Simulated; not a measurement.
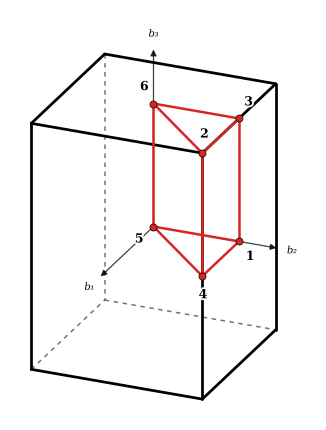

Crystal: RuO2, a calculation's input that goes back to an entry of the Crystallography Open Database (an earlier step may have relaxed or displaced it). The first Brillouin zone of a primitive tetragonal lattice (tP; extended symbol tP1) is drawn with its special points numbered. Symmetry computed with spglib at a tolerance of 0.002 Å; standard conventional cell.

a = 4.492 Å, b = 4.492 Å, c = 3.107 Å, α = 90.00°, β = 90.00°, γ = 90.00°.

Labels and path follow the convention of Hinuma et al. (2017), as computed by seekpath; the arrows show the directions of the reciprocal primitive vectors b₁, b₂, b₃, in which coordinates are given.

Which special point is each number?

Answer.
```json
{"no.": "1", "label": "X", "coordinates": "(0, 1/2, 0)"}
{"no.": "2", "label": "A", "coordinates": "(1/2, 1/2, 1/2)"}
{"no.": "3", "label": "R", "coordinates": "(0, 1/2, 1/2)"}
{"no.": "4", "label": "M", "coordinates": "(1/2, 1/2, 0)"}
{"no.": "5", "label": "Γ", "coordinates": "(0, 0, 0)"}
{"no.": "6", "label": "Z", "coordinates": "(0, 0, 1/2)"}
```

Run time: the calculation behind this (6 atoms in its input) needed 90 s of wall time on 2 threads of Intel Xeon Platinum 8488C (Sapphire Rapids), with a peak memory of 0.92 GiB. The host was shared, so the time is rough. The program was a development build.
